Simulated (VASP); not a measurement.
```
Ti C
1.0
     8.62500    0.00000    0.00000
     0.00000    8.62500    0.00000
     0.00000    0.00000    8.62500
Ti C
32 16
Cartesian
  1.0259 3.2866 1.0259
  5.3384 7.5991 1.0259
  5.3384 3.2866 5.3384
  1.0259 7.5991 5.3384
  5.4429 1.1304 3.1821
  1.1304 5.4429 3.1821
  1.1304 1.1304 7.4946
  5.4429 5.4429 7.4946
  7.4946 1.1304 1.1304
  3.1821 5.4429 1.1304
  3.1821 1.1304 5.4429
  7.4946 5.4429 5.4429
  7.4946 3.1821 3.1821
  3.1821 7.4946 3.1821
  3.1821 3.1821 7.4946
  7.4946 7.4946 7.4946
  5.4429 3.1821 1.1304
  1.1304 7.4946 1.1304
  1.1304 3.1821 5.4429
  5.4429 7.4946 5.4429
  1.0259 1.0259 3.2866
  5.3384 5.3384 3.2866
  5.3384 1.0259 7.5991
  1.0259 5.3384 7.5991
  3.2866 3.2866 3.2866
  7.5991 7.5991 3.2866
  7.5991 3.2866 7.5991
  3.2866 7.5991 7.5991
  3.2866 1.0259 1.0259
  7.5991 5.3384 1.0259
  7.5991 1.0259 5.3384
  3.2866 5.3384 5.3384
  7.5469 1.0781 3.2344
  3.2344 5.3906 3.2344
  3.2344 1.0781 7.5469
  7.5469 5.3906 7.5469
  7.5469 3.2344 1.0781
  3.2344 7.5469 1.0781
  3.2344 3.2344 5.3906
  7.5469 7.5469 5.3906
  5.3906 3.2344 3.2344
  1.0781 7.5469 3.2344
  1.0781 3.2344 7.5469
  5.3906 7.5469 7.5469
  5.3906 1.0781 1.0781
  1.0781 5.3906 1.0781
  1.0781 1.0781 5.3906
  5.3906 5.3906 5.3906
```

Space group Fd-3m; a cell that goes back to a database of computed crystals (as listed there, or changed since), not necessarily the ambient phase.

These are results of VASP, Kohn-Sham DFT of a periodic cell, PBE, VASP PAW PBE potentials, recommended, not measurements.

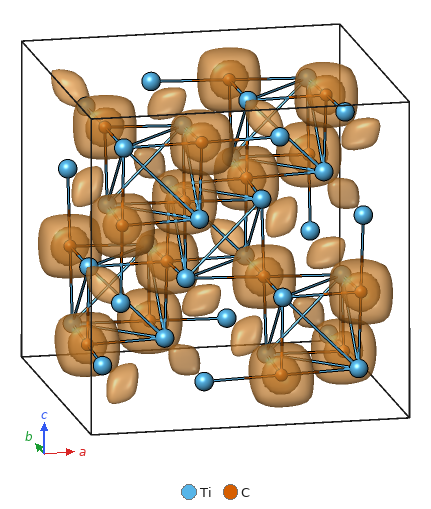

Ti2C. Isosurface of the electron localisation function at 0.7 (orange), seen slightly off an axis. Core shells and regions of very low density are left out. Sticks mark near contacts.

### Describe the localisation domains.

The surface consists of 16 regions wrapped around C (the valence shell of each) and 16 pockets between the atoms, centred on no nucleus (multi-centre or interstitial), counted in one cell of 48 atoms. Regions shared between cells count once. Along the contacts the grid gives the following. Ti–C (2.11 Å): the ELF peaks at about 0.80 in the valence shell of C, 0.7 Å from its nucleus, and is about 0.25 at the midpoint. Ti–Ti (2.90 Å): the ELF is about 0.20 at the midpoint: no localised pair shows between them.

The PBE single point behind this (12 atoms in its input) took 7.5 min on one MPI rank of Intel Xeon Platinum 8488C (Sapphire Rapids). Launch command: `mpirun -np 1 vasp_std > vasp.out`. The host was shared with other jobs.
